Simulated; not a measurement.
## A series of single points on CaO2

System: CaO2 (3 atoms in the cell).
Method: Kohn-Sham DFT of a periodic cell, PBE, built-in PAW, no spin polarisation.

The 6 runs differ only in the geometry, by an even scaling of the cell at fixed fractional positions. The structure derives from a Materials Project entry.

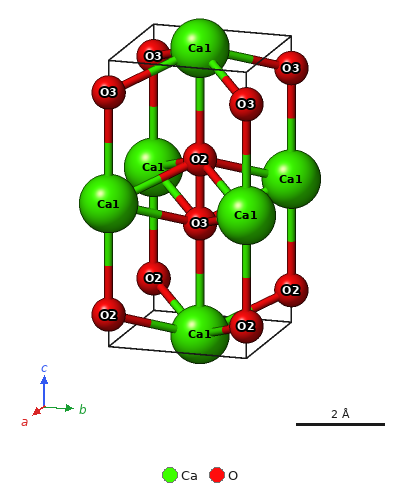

Figure 1. The structure of run 4 (ball-and-stick view of the cell 2 times as large as that of the calculation, set on its symmetry axes, seen slightly off an axis; atoms are numbered from 1 in the order of the input).

### Input of run 4
```yaml
crystal:
  lattice:
    - [-1.6509842037, 1.6509842037, 3.3798046607]
    - [1.6509842037, -1.6509842037, 3.3798046607]
    - [1.6509842037, 1.6509842037, -3.3798046607]
  atoms:
    - { symbol: Ca, position: [0.5, 0.5, 0.0] }
    - { symbol: O, position: [0.11204902, 0.11204902, 0.0] }
    - { symbol: O, position: [0.88795098, 0.88795098, 0.0] }
hamiltonian:
  xc: pbe
  pseudopotentials: { kind: paw }
kpoints:
  mp_grid: { grid: [11, 11, 11] }
scf:
  occupations: { method: fermi_dirac, width: 0.05 }
output:
  forces: true
  stress: true
  eigenvalues: true
```

Command:
```bash
dft run input.yaml --threads 2 --pin off --max-ram 5120MiB --backend cpu --events-out ev --progress --plain --runs-dir out
```

Lattice vectors (Å) and fractional positions of run 4:
```
  -1.650984    1.650984    3.379805
   1.650984   -1.650984    3.379805
   1.650984    1.650984   -3.379805
Ca  0.500000  0.500000  0.000000
O   0.112049  0.112049  0.000000
O   0.887951  0.887951  0.000000
```

Run 3 differs from it as follows:
```diff
-    - [-1.6509842037, 1.6509842037, 3.3798046607]
-    - [1.6509842037, -1.6509842037, 3.3798046607]
-    - [1.6509842037, 1.6509842037, -3.3798046607]
+    - [-1.6401221511, 1.6401221511, 3.35756846]
+    - [1.6401221511, -1.6401221511, 3.35756846]
+    - [1.6401221511, 1.6401221511, -3.35756846]
```

### Results, with one run withheld

| run | volume per atom (Å³) | free energy per atom, from the lowest run given (meV) | pressure (GPa) | gap on the mesh (eV) |
| --- | --- | --- | --- | --- |
| 1 | 11.320 | 30.94 | 10.54 | 3.07 |
| 2 | 11.561 | 17.34 | 7.61 | 3.11 |
| 3 | 12.042 | ? | ? | ? |
| 4 | 12.283 | 0.00 | 0.44 | 2.84 |
| 5 | 12.524 | 0.84 | −1.50 | 2.75 |
| 6 | 12.765 | 4.40 | −3.25 | 2.66 |

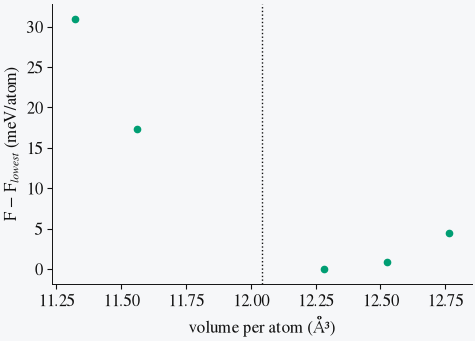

Figure 2. Free energy per atom of the runs given; the dotted line marks run 3.

Fit the runs given and predict run 3.

A cubic polynomial in V^(−2/3) (the Birch–Murnaghan form), fitted to the 5 runs given, misses them by at most 0.02 meV per atom. With x = V^(−2/3) − 0.19006 Å⁻², it reads F = 1.8631 + 1395.4 x + 2.534e+05 x² + 1.544e+05 x³ (meV per atom). At run 3 it gives 2.28 meV per atom, and the run itself gives 2.25. The slope of the fit gives a pressure −dF/dV of 2.60 GPa there, and the run prints 2.59 GPa. The fit has its minimum at 12.337 Å³ per atom, where V d²F/dV² gives 102 GPa. Cell shape and fractional positions are held, so this is the stiffness under even scaling; the relaxed bulk modulus wasn't computed. The gap on the mesh lies between 2.66 eV (run 6) and 3.11 eV (run 2); run 3 has 2.93 eV. These are gaps of this functional on this mesh, which can miss the band edges; they aren't the measured gap.

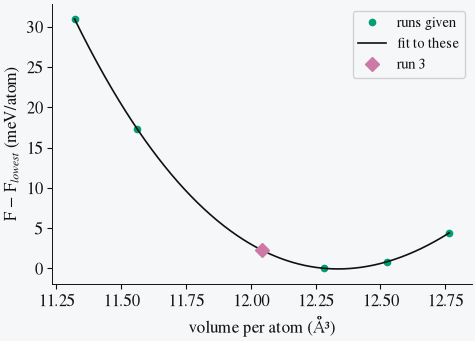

Figure 3. The fit and the withheld run.

### Output, shortened to warnings, some set-up lines, iterations and results (run 3)
```
Basis set: ecut = 420 eV, 719 PW (Γ), exchange–correlation on 60×60×60 points (8 copies of the dense FFT grid, shifted against one another)
Symmetry: 16 space group operations
k-points: 126 of 1331
Initial density: superposition of atomic densities (neutral atoms: chi_scale 0, normalization atom), corrected by the library's trained network
[...]
SCF iter   1: F=—  HF=-2952.394614 eV  |F-HF|=—  |Δ(HF+E_count)|=         —  Δρ=4.95e-3  dr2=3.86e-3  ethr=1.77e-3  ⟨swp⟩=6.3  Hψ=12233  notcnv=0
SCF iter   2: F=—  HF=-2952.395390 eV  |F-HF|=—  |Δ(HF+E_count)|=   7.76e-4  Δρ=2.30e-3  dr2=7.75e-4  ethr=1.75e-5  ⟨swp⟩=2.3  Hψ=3956  notcnv=0
SCF iter   3: F=—  HF=-2952.395763 eV  |F-HF|=—  |Δ(HF+E_count)|=   3.74e-4  Δρ=9.12e-4  dr2=1.17e-4  ethr=3.52e-6  ⟨swp⟩=2.0  Hψ=2547  notcnv=0
SCF iter   4: F=—  HF=-2952.395874 eV  |F-HF|=—  |Δ(HF+E_count)|=   1.11e-4  Δρ=1.54e-4  dr2=6.86e-6  ethr=5.34e-7  ⟨swp⟩=2.7  Hψ=3364  notcnv=0
SCF iter   5: F=—  HF=-2952.395908 eV  |F-HF|=—  |Δ(HF+E_count)|=   3.43e-5  Δρ=1.57e-5  dr2=4.75e-8  ethr=3.12e-8  ⟨swp⟩=2.0  Hψ=3007  notcnv=0
SCF iter   6: F=-2952.395908 eV  HF=-2952.395908 eV  |F-HF|=4.01e-9  |Δ(HF+E_count)|=   6.59e-8  Δρ=4.83e-6  dr2=5.72e-9  ethr=2.16e-10  ⟨swp⟩=2.1  Hψ=6965  notcnv=0
SCF 1 converged in 6 iterations: F = -2952.395908 eV  dr2 = 5.72e-9
SCF converged after 6 iterations
Free energy (F): -2952.395908 eV
Harris-Foulkes:  -2952.395908 eV  (|F-HF|=4.01e-9)
Internal energy: -2952.395908 eV  (E = F + TS)
E sigma→0 (E₀):  -2952.395908 eV
Fermi energy:    9.459183 eV
--- Per-component energies (eV) ---
  E_band       = -126.348548
  E_kinetic    = 628.828751
  E_local      = -1261.540360  (includes V_loc(G=0)·N_el)
  E_nonlocal   = 159.862570
  E_hartree    = 421.117061
  E_xc         = -286.073465
  E_vxc        = -361.138910  (∫ρ·V_xc dr)
  E_paw        = -1173.390655  (= ΣΔE_a)
  E_vpaw       = -134.601361  (= ΣTr[D̂ρ^β])
  E_aug_tail   = 0.004810  (compensation charges beyond the density's cutoff)
  E_ewald      = -1441.204620
  E_smearing   = -0.000000  (= −TS)
  E_closure    = -0.000000  (closes the sum)
  Σ components = -2952.395908   (vs F -2952.395908, Δ=0.00e0)
--- Forces (eV/Å), atoms counted from 1 ---
  atom   1  Ca     0.00000000     0.00000000     0.00000000
  atom   2  O      0.00000000     0.00000000    -0.07120830
  atom   3  O     -0.00000000    -0.00000000     0.07120830
  max |Σ_I F_I| component: 6.94e-18 eV/Å
--- Stress (GPa, compression-positive) ---
        2.283032      -0.000000      -0.000000
       -0.000000       2.283032       0.000000
       -0.000000       0.000000       3.207909
  P = ⅓ Tr σ = 2.5913 GPa (25.913 kbar)
```

Run times: 6 timed runs behind this (PBE single point; inputs of 3 atoms) needed 1.9 to 2.5 s of wall time each (median 2 s), on 2 threads of Arm Neoverse V1. The hosts were shared, so the times are rough. The program was a development build.
